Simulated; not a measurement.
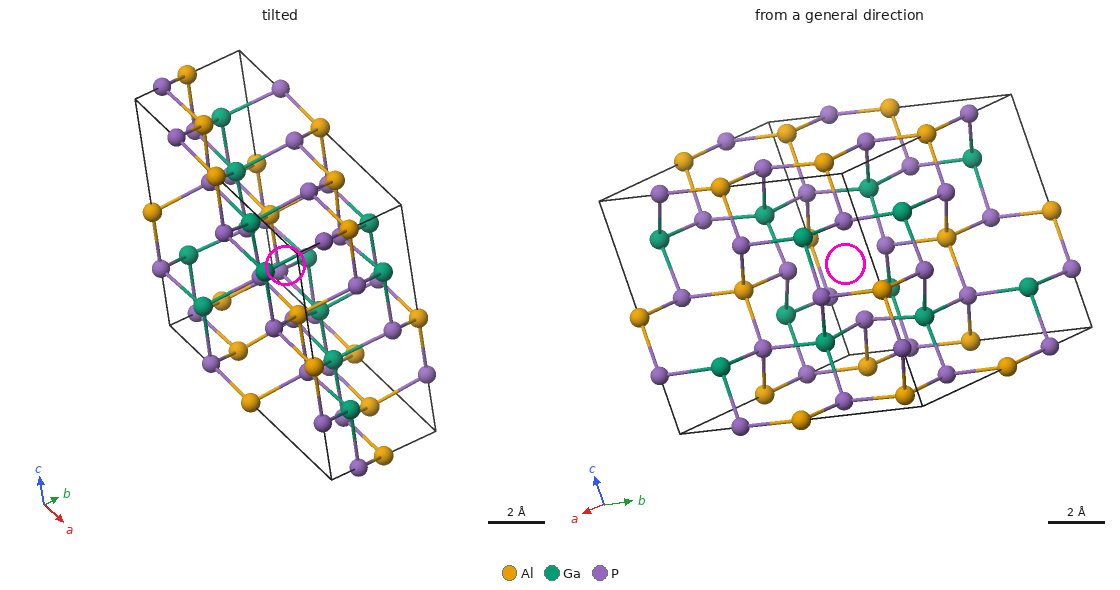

View slightly off an axis and from a general direction, drawn as a ball-and-stick model. The frame is the supercell; atoms at its boundary are shown with their periodic copies. The host is AlGaP2, in a cell of 32 sites, and the cell carries a charge of -2. A ring marks the defect's site.

Question: Where does the cell differ from the host, and how?

Answer: An aluminium vacancy. Around the empty site lie four P at about 2.3 Å.

Results below were computed with DFT PBE, scalar-relativistic, plane waves, PAW; the settings were a cutoff energy of 420 eV, Brillouin-zone sampling on a 1×1×1 mesh, Gaussian smearing of 0.01 eV, collinear spins.

Question: Is there a net spin in the supercell?

Answer: Yes, 1.0 μB in the cell.

The atoms were relaxed in the host's cell with DFT PBE, scalar-relativistic, plane waves, PAW.

Cost: the PBE relaxation behind this (31 atoms in its input) took 2.1 min (wall time) on 4 threads of AMD EPYC (Zen 3), with a peak memory of 0.97 GiB. The machine was shared, and the program was a development build.
